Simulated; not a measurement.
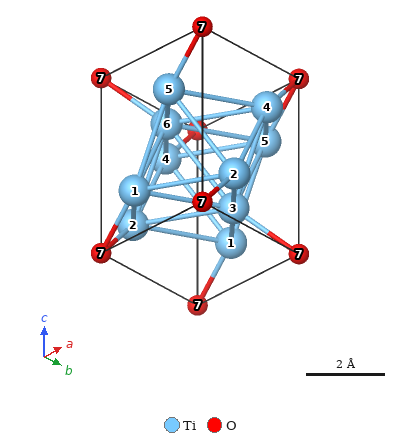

**Figure 1.** The structure (ball-and-stick view of the cell of the calculation, seen at an oblique angle; atoms are numbered from 1 in the order of the input). An atom can appear more than once, as a periodic image.

## Band-structure calculation of Ti$_{6}$O

Ti$_{6}$O (P-31m, 7 atoms in the cell), computed with DFT PBE, scalar-relativistic, plane waves, PAW, no spin polarisation.

The structure comes from a database or a generator, so it may or may not be a known phase. Figures and captions count atoms from 1; the log counts them from 0 in places.

The program's output:
```
scf.n_extra_bands = 17 over 39 filled bands (N_el = 78.0): the run solves 56 bands
Engine: dft, x86_64-unknown-linux-gnu
Pseudopotentials: kind: paw
Pseudopotential: Ti, paw, valence charge 12, recommended cutoff 420 eV (normal), Ti.paw
Pseudopotential: O, paw, valence charge 6, recommended cutoff 420 eV (normal), O.paw
Functional definition: PBE
  parameter kappa = 0.804
  parameter beta = 0.06672455060314922
  exchange = pbe_x(kappa = kappa, mu = beta*pi^2/3)
  correlation = pbe_c(beta = beta)
Crystal: 7 atoms, lattice volume = 107.578 Å³
Basis set: ecut = 420 eV, 2097 PW (Γ), exchange–correlation on 72×72×64 points (8 copies of the dense FFT grid, shifted against one another)
Bands: 56, of which v1, the nominal top of the filled ones, is band 39 counted from 1 (38 counted from 0)
Symmetry: 12 space group operations
Space group: P-31m (ITA 162), of the structure as read, at distance tolerance 4.8e-5 Å
k-points: 131 of 1152
Non-local potential: Ti, projectors of the file, l = 0: 3, l = 1: 2, l = 2: 3, l = 3: 1
Non-local potential: O, projectors of the file, l = 0: 2, l = 1: 2, l = 2: 1
PAW form: soft (Blöchl's): semilocal exchange-correlation on the pseudo side does not see the compensation charge
PAW one-centre angular grid: Ti, 590 points (default); XC on 64 Gauss nodes
PAW one-centre angular grid: O, 110 points (default); XC on 64 Gauss nodes
Initial density: superposition of atomic densities (neutral atoms: chi_scale 0, normalization atom), corrected by the library's trained network
Initial wavefunctions: pseudopotential atomic-orbital guess
Functional: x = pbe(κ = 0.804, μ = 0.2195149727645171), c = pbe(β = 0.06672455060314922)
SCF iter   1: F=—  HF=-15568.644812 eV  |F-HF|=—  |Δ(HF+E_count)|=         —  Δρ=5.86e-3  dr2=2.99e-2  ethr=1.77e-3  ⟨swp⟩=4.0  Hψ=25877  notcnv=0
preconditioner: auto → Kerker (q_TF=auto, 2.586 Å⁻¹)  [metal: Δε(μ)=0.011 eV  Ē_g=4.463 eV  σ=0.100 eV  W_gap=0.06  n_scr=26 (ndim 8)  ℏωp=18.9 eV  f_vac=0.000  D(μ)=4.52/eV (n_scr^D=28)]
SCF iter   2: F=—  HF=-15568.640518 eV  |F-HF|=—  |Δ(HF+E_count)|=   4.29e-3  Δρ=3.02e-3  dr2=1.04e-2  ethr=3.84e-5  ⟨swp⟩=1.0  Hψ=8515  notcnv=0
SCF iter   3: F=—  HF=-15568.639386 eV  |F-HF|=—  |Δ(HF+E_count)|=   1.13e-3  Δρ=5.82e-4  dr2=7.27e-4  ethr=1.33e-5  ⟨swp⟩=2.0  Hψ=7903  notcnv=0
SCF iter   4: F=—  HF=-15568.639238 eV  |F-HF|=—  |Δ(HF+E_count)|=   1.49e-4  Δρ=1.41e-4  dr2=2.24e-5  ethr=9.32e-7  ⟨swp⟩=2.0  Hψ=8044  notcnv=0
SCF iter   5: F=—  HF=-15568.639171 eV  |F-HF|=—  |Δ(HF+E_count)|=   6.72e-5  Δρ=4.33e-5  dr2=2.19e-6  ethr=2.87e-8  ⟨swp⟩=2.0  Hψ=8188  notcnv=0
SCF iter   6: F=-15568.639170 eV  HF=-15568.639170 eV  |F-HF|=3.07e-8  |Δ(HF+E_count)|=   1.82e-7  Δρ=1.03e-5  dr2=9.57e-8  ethr=1.28e-10  ⟨swp⟩=9.7  Hψ=43996  notcnv=0
SCF 1 converged in 6 iterations: F = -15568.639170 eV  dr2 = 9.57e-8
  greatest PAW one-centre occupation: 0.999 electrons in one spin orbital (limit 2), on the Ti atom at site 5 (counted from 0), in its partial waves of l = 0
NSCF: frozen V_eff on 143 k-points
NSCF: frozen V_eff on 238 k-points
SCF converged after 6 iterations
Free energy (F): -15568.639170 eV
Harris-Foulkes:  -15568.639170 eV  (|F-HF|=3.07e-8)
Internal energy: -15568.615484 eV  (E = F + TS)
E sigma→0 (E₀):  -15568.627327 eV
Entropy (-TS):   -0.023686 eV (-3.384 meV/atom)
Fermi energy:    13.628433 eV
--- Per-component energies (eV) ---
  E_band       = -922.176940
  E_kinetic    = 1810.973777
  E_local      = -5191.303988  (includes V_loc(G=0)·N_el)
  E_nonlocal   = 94.083659
  E_hartree    = 2125.480876
  E_xc         = -659.967702
  E_vxc        = -827.803443  (∫ρ·V_xc dr)
  E_paw        = -6442.602557  (= ΣΔE_a)
  E_vpaw       = -1059.098141  (= ΣTr[D̂ρ^β])
  E_aug_tail   = 0.003067  (compensation charges beyond the density's cutoff)
  E_ewald      = -7305.282617
  E_smearing   = -0.023686  (= −TS)
  E_closure    = 0.000000  (closes the sum)
  Σ components = -15568.639170   (vs F -15568.639170, Δ=0.00e0)
--- Forces (eV/Å), atoms counted from 1 ---
  atom   1  Ti     0.00014418     0.00000000     0.00283395
  atom   2  Ti    -0.00007209     0.00012486     0.00283395
  atom   3  Ti    -0.00007209    -0.00012486     0.00283395
  atom   4  Ti     0.00007209    -0.00012486    -0.00283395
  atom   5  Ti    -0.00014418    -0.00000000    -0.00283395
  atom   6  Ti     0.00007209     0.00012486    -0.00283395
  atom   7  O      0.00000000     0.00000000     0.00000000
  max |Σ_I F_I| component: 2.20e-17 eV/Å
--- Stress (GPa, compression-positive) ---
       -0.009313       0.000000      -0.000000
       -0.000000      -0.009313      -0.000000
       -0.000000      -0.000000      -0.001176
  P = ⅓ Tr σ = -0.0066 GPa (-0.066 kbar)
--- Band table (eV; the first three rows and the last of 131) ---
  k-point 0: bands = ["-43.2270", "-43.1041", "-43.0898", "-43.0898", "-43.0852", "-43.0852", "-19.8926", "-19.6301", "-19.5386", "-19.5144", "-19.5144", "-19.4797", "-19.4797", "-19.4289", "-19.4289", "-19.4211", "-19.3518", "-19.3518", "-19.3367", "-19.1996", "-19.1996", "-19.1511", "-19.1120", "-19.1120", "-6.9744", "6.6340", "6.7650", "6.7650", "8.2609", "11.7991", "12.0769", "12.1136", "12.2365", "12.2365", "12.4815", "12.6469", "12.6469", "13.5598", "13.7939", "13.7939", "14.2680", "14.2680", "14.4557", "14.7459", "14.7459", "15.0790", "15.2392", "15.2392", "15.4720", "15.4720", "16.1627", "16.5695", "16.5695", "16.5796", "16.5796", "16.7871"]
  k-point 1: bands = ["-43.2227", "-43.1085", "-43.0896", "-43.0896", "-43.0853", "-43.0853", "-19.8698", "-19.6194", "-19.5622", "-19.5622", "-19.5317", "-19.5016", "-19.5016", "-19.4330", "-19.3914", "-19.3914", "-19.3439", "-19.3189", "-19.3189", "-19.1964", "-19.1964", "-19.1756", "-19.1147", "-19.1147", "-6.9703", "6.5839", "6.7542", "6.7542", "8.4233", "11.6925", "12.1554", "12.1696", "12.2793", "12.2793", "12.5019", "12.6973", "12.6973", "13.4762", "13.7376", "13.7376", "14.2002", "14.2002", "14.4048", "14.6852", "14.6852", "15.0617", "15.2984", "15.2984", "15.5417", "15.5417", "16.0584", "16.5745", "16.5757", "16.5757", "16.6214", "16.6214"]
  k-point 2: bands = ["-43.2106", "-43.1208", "-43.0891", "-43.0891", "-43.0858", "-43.0858", "-19.8056", "-19.6213", "-19.6213", "-19.5883", "-19.5498", "-19.5498", "-19.5122", "-19.4677", "-19.3639", "-19.3331", "-19.3331", "-19.2684", "-19.2684", "-19.2428", "-19.1877", "-19.1877", "-19.1223", "-19.1223", "-6.9604", "6.4835", "6.7282", "6.7282", "8.8551", "11.4030", "12.2607", "12.3280", "12.3929", "12.3929", "12.5556", "12.8356", "12.8356", "13.3148", "13.5931", "13.5931", "14.0650", "14.0650", "14.2770", "14.5101", "14.5101", "15.0317", "15.4642", "15.4642", "15.7075", "15.7075", "15.7818", "16.1154", "16.6052", "16.6052", "16.6702", "16.6702"]
  k-point 130: bands = ["-43.1522", "-43.1436", "-43.1436", "-43.0829", "-43.0798", "-43.0798", "-19.7972", "-19.6261", "-19.6261", "-19.5448", "-19.5380", "-19.5380", "-19.4694", "-19.4428", "-19.4428", "-19.3056", "-19.3056", "-19.2876", "-19.2459", "-19.2459", "-19.2449", "-19.1655", "-19.1655", "-19.1561", "-6.9494", "6.5950", "6.5950", "6.7493", "10.6221", "10.6221", "11.1698", "11.9848", "11.9848", "12.1408", "12.3389", "12.3389", "12.6542", "13.3642", "13.3642", "14.2170", "14.3186", "14.3186", "14.4374", "14.4374", "14.4478", "15.4274", "15.4274", "15.6383", "16.1553", "16.1553", "16.2006", "16.2006", "16.2455", "16.3568", "16.5232", "16.7864"]
--- Löwdin populations: 7 sites ---
  site symbol       q [e]
     0     Ti     11.7468
     1     Ti     11.7468
     2     Ti     11.7468
     3     Ti     11.7468
     4     Ti     11.7468
     5     Ti     11.7468
     6      O      6.6629
  spilling = 0.010976 (of n_electrons = 78.000000)
--- Bader charges: 7 sites ---
  site symbol  charge [e]  shift [e]
     0     Ti      0.2454     0.0000
     1     Ti      0.2455     0.0000
     2     Ti      0.2452     0.0000
     3     Ti      0.2455     0.0000
     4     Ti      0.2455     0.0000
     5     Ti      0.2453     0.0000
     6      O     -1.4724     0.0000
  estimated error of the sums over rays = 6.1e-4 e
```

File bader_charges.tsv:
```
# site	symbol	x_ang	y_ang	z_ang	partial_charge_e	electrons	volume_ang3	relative_density_drop	shared_charge_e	partial_wave_shift_e
# quadrature_error_electrons = 6.1e-4
0	Ti	1.6939	0.0000	1.2357	0.24543	21.75457	16.28	-	0.24543	0.00001
1	Ti	-0.8469	1.4669	1.2357	0.24548	21.75452	16.28	-	0.24548	0.00001
2	Ti	1.7102	2.9622	1.2357	0.24524	21.75476	16.28	-	0.24524	0.00001
3	Ti	-1.7102	2.9622	3.5135	0.24550	21.75450	16.28	-	0.24550	0.00001
4	Ti	3.4205	0.0000	3.5135	0.24547	21.75453	16.28	-	0.24547	0.00001
5	Ti	0.8469	1.4669	3.5135	0.24525	21.75475	16.28	-	0.24525	0.00001
6	O	0.0000	0.0000	0.0000	-1.47237	9.47237	9.89	-	-1.47237	0.00004
```

File populations.tsv:
```
# site	symbol	l	j	q
# orbitals = lowdin
# n_electrons = 78.000000
# spilling = 0.010976
0	Ti	0_3S	-	1.926633
0	Ti	0_4S	-	0.866758
0	Ti	1_3P	-	5.989736
0	Ti	2_3D	-	2.963710
1	Ti	0_3S	-	1.926633
1	Ti	0_4S	-	0.866758
1	Ti	1_3P	-	5.989736
1	Ti	2_3D	-	2.963710
2	Ti	0_3S	-	1.926633
2	Ti	0_4S	-	0.866758
2	Ti	1_3P	-	5.989736
2	Ti	2_3D	-	2.963710
3	Ti	0_3S	-	1.926633
3	Ti	0_4S	-	0.866758
3	Ti	1_3P	-	5.989736
3	Ti	2_3D	-	2.963710
4	Ti	0_3S	-	1.926633
4	Ti	0_4S	-	0.866758
4	Ti	1_3P	-	5.989736
4	Ti	2_3D	-	2.963710
5	Ti	0_3S	-	1.926633
5	Ti	0_4S	-	0.866758
5	Ti	1_3P	-	5.989736
5	Ti	2_3D	-	2.963710
6	O	0_2S	-	1.735279
6	O	1_2P	-	4.927603
```

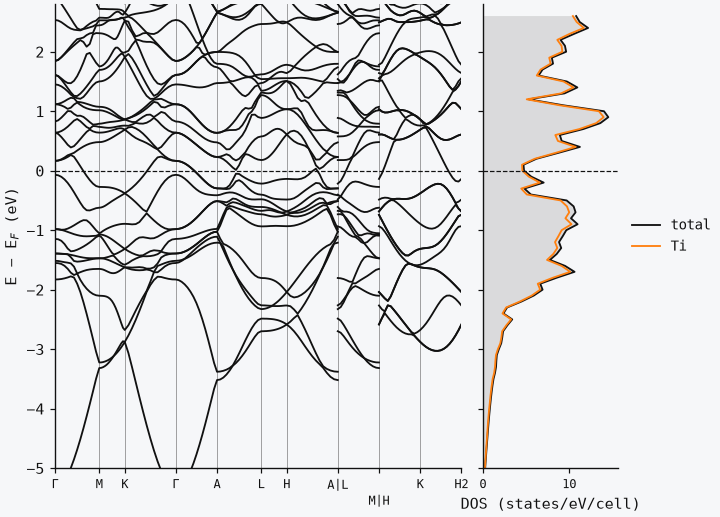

**Figure 2.** Band structure along Γ–M–K–Γ–A–L–H–A|L–M|H–K–H2 and density of states (projected on Löwdin-orthogonalised atomic shells), with energies from the Fermi level. Bands cross the Fermi level: a metal at this level of theory.

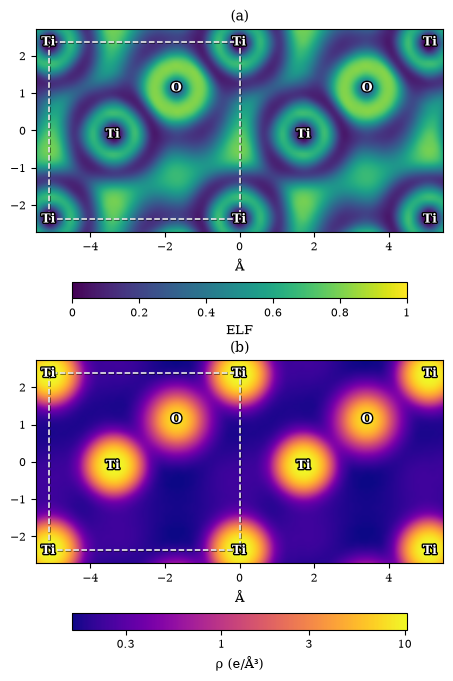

**Figure 3.** (a) electron localisation function; (b) valence charge density (pseudo) on the (010) plane of the conventional cell. Atoms in the plane: Ti and O. Ti–O (2.10 Å): ρ at the midpoint is about 0.46 e/Å³; the ELF is about 0.10 at the midpoint (a polar contact without a shared pair, in a metal). Ti–Ti (2.86 Å): the density is about 0.19 e/Å³ at the midpoint; the ELF is about 0.20 at the midpoint (no shared electron pair). Ti–Ti (3.01 Å): ρ is about 0.17 e/Å³ halfway; the ELF is about 0.30 at the midpoint; no localised pair between them. Away from the nuclei the density in this plane falls to 0.15 e/Å³ at its lowest.  The strong features right at Ti lie inside the PAW spheres (semicore, d or f shells) and say nothing about bonding. The plotted fields are those of the smooth pseudo-waves, so they aren't physical inside the PAW spheres.

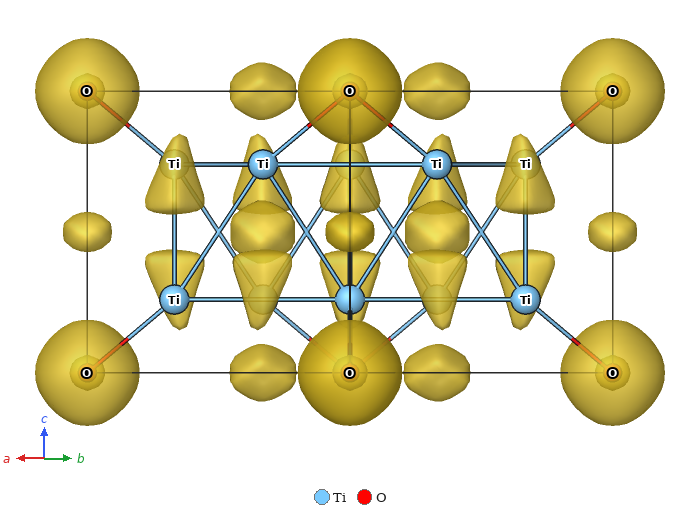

**Figure 4.** Isosurface of the electron localisation function at 0.6 (yellow), seen along [110]. Only the valence region is drawn (cores and ρ < 0.01 e/Å³ removed). Sticks mark near contacts. The outline is the cell set on symmetry axes. Values along some short contacts: Ti–O (2.10 Å): the ELF is about 0.10 at the midpoint (a polar contact without a shared pair, in a metal). Ti–Ti (2.84 Å): the ELF is about 0.25 at the midpoint; no localised pair between them.

This output came from the following input.

The input:
```yaml
crystal:
  lattice:
    - [5.1143330524, 0.0, 0.0]
    - [-2.5571665262, 4.4291423468, 0.0]
    - [0.0, 0.0, 4.7491517697]
  atoms:
    - { symbol: Ti, position: [0.3311992044, 0.0, 0.2601844592] }
    - { symbol: Ti, position: [0.0, 0.3311992044, 0.2601844592] }
    - { symbol: Ti, position: [0.6688007956, 0.6688007956, 0.2601844592] }
    - { symbol: Ti, position: [0.0, 0.6688007956, 0.7398155408] }
    - { symbol: Ti, position: [0.6688007956, 0.0, 0.7398155408] }
    - { symbol: Ti, position: [0.3311992044, 0.3311992044, 0.7398155408] }
    - { symbol: O, position: [0.0, 0.0, 0.0] }
basis:
  ecutwfc: 420
kpoints:
  mp_grid: { grid: [12, 12, 8] }
  band_path:
    path:
      - [[0.0, 0.0, 0.0], [0.5, 0.0, 0.0], [0.33333333, 0.33333333, 0.0], [0.0, 0.0, 0.0], [0.0, 0.0, 0.5], [0.5, 0.0, 0.5], [0.33333333, 0.33333333, 0.5], [0.0, 0.0, 0.5]]
      - [[0.5, 0.0, 0.5], [0.5, 0.0, 0.0]]
      - [[0.33333333, 0.33333333, 0.5], [0.33333333, 0.33333333, 0.0], [0.33333333, 0.33333333, -0.5]]
    npoints: 14
hamiltonian:
  xc: pbe
scf:
  occupations: { method: gaussian, width: 0.1 }
  n_extra_bands: 17
output:
  forces: true
  stress: true
  eigenvalues: true
  populations: true
  dos: { projected: true, de: 0.02, nscf_kmesh: { grid: [15, 15, 10] } }
  bader: true
  write_density: true
  write_potential: true
  elf: true
  volumetric_format: npy
```

Launched with:
```bash
dft run input.yaml --threads 1 --pin off --max-ram 2560MiB --backend cpu --events-out ev --progress --plain --runs-dir out
```

Summary:

- outcome: converged
- space group (tolerance 0.01 Å): P-31m (162)
- electrons treated: 78
- free energy: −15568.6392 eV
- Fermi energy: 13.628 eV
- gap on the k-point mesh: none (metallic)
- pressure: −0.01 GPa
- largest force (length of the vector): 0.003 eV/Å
- hardware: 1 thread of AMD EPYC (Zen 5), 32 GiB of memory available, shared host
- wall time: 74 s
- peak memory: 1.1 GiB
